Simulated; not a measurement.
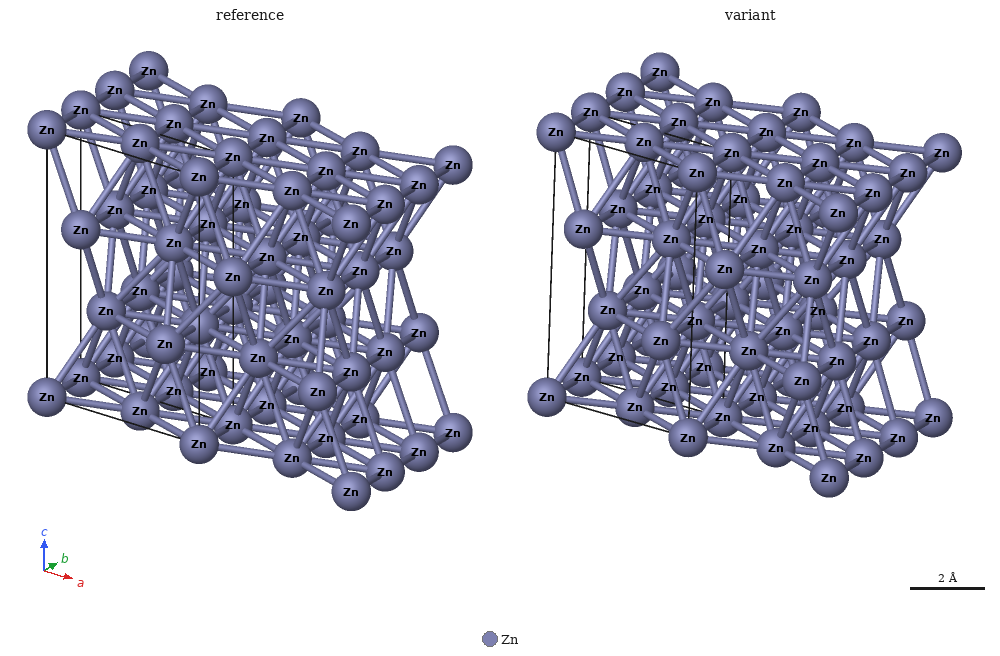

Left: a symmetric starting cell of Zn. Right: the same structure after one change, at the same scale. The picture is a ball-and-stick view of the conventional cell (2 times the calculation's cell), repeated 2 × 3 × 1 with one cell outlined, seen slightly off an axis. Lengths and directions refer to the drawn axes.

These are results of DFT PBEsol, scalar-relativistic, plane waves, PAW, not measurements. Set-up: plane-wave cutoff 420 eV; k-point mesh 18 × 18 × 6; occupations gaussian; smearing width 0.1 eV; no spin polarisation.

**What was changed?**

The cell is strained by +2.1 % along b, +1.0 % along [2 0 3], −8.2 % roughly along a (volume −5.3 %) and atoms are displaced by 0.03 Å relative to the cell. No relaxation follows. The starting cell wasn't computed here and needn't be at equilibrium, so the pressure needn't be due to the change alone.

**What does the change do?**

Some distances before and after: Zn–Zn 2.618 → 2.484 to 2.671 Å, Zn–Zn 2.887 → 2.759 Å, Zn–Zn 2.862 → 2.875 to 2.898 Å, Zn–Zn 2.837 → 2.831 Å. The space group stays C2/m (No. 12). The pressure is 6.4 GPa (not all of it need come from the change, since the unchanged cell can be under pressure at this level too). The principal stresses (compression positive) are 15.6 GPa roughly along a, 2.0 GPa along [1 0 2], 1.5 GPa along b. The largest forces, 0.092 eV/Å, act on 2 Zn atoms of the calculation's cell. The forces point straight back along the displacements (cosine −0.97).

The PBEsol single point behind this (3 atoms in its input) took 37 s of wall time on one thread (processor not recorded). The command was `dft run input.yaml --threads 1 --pin off --max-ram 1331MiB --backend cpu --events-out ev --progress --plain --runs-dir out`. The program was a development build.
